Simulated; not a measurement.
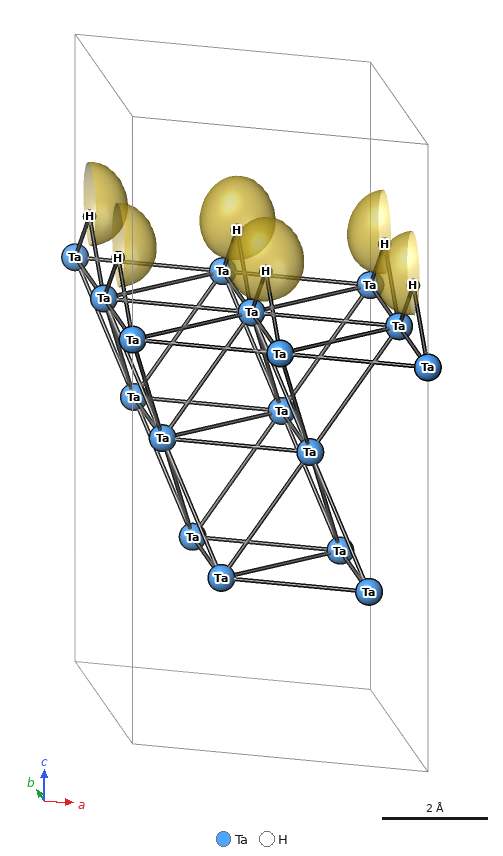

*Ta$_{3}$H (slab). Isosurface of the ELF at 0.85 (yellow), seen slightly off an axis. Only the valence region is drawn (cores and ρ < 0.01 e/Å³ removed). Sticks mark near contacts.*

A point of a scan over the structure, not its minimum; not relaxed (largest force 0.4 eV/Å); PAW files of the earlier set (soft_1).

The calculation used DFT PBE, scalar-relativistic, plane waves, PAW.

In a PAW calculation such maps are meaningful between the atoms, not at the nuclei.

> Where are the electrons localised?

The ELF exceeds this value in one region around a hydrogen nucleus, counted in one cell of 4 atoms. Counts are for one cell; the picture repeats the cell along the surface.

Values along some short contacts:
Ta–H (1.93 Å): the ELF climbs to about 1 towards the hydrogen. Ta–Ta (2.96 Å): the ELF is about 0.35 at the midpoint.

> Metal or insulator at this level of theory?

It is metallic or semimetallic at this level of theory: no gap opens.

Timing: a run of the PBE relaxation behind this (4 atoms in its input) took 38 s of wall time on one thread of Intel Xeon Platinum 8259CL (Skylake/Cascade Lake), with a peak memory of 0.44 GiB. The host was shared with other jobs. The program was a development build.
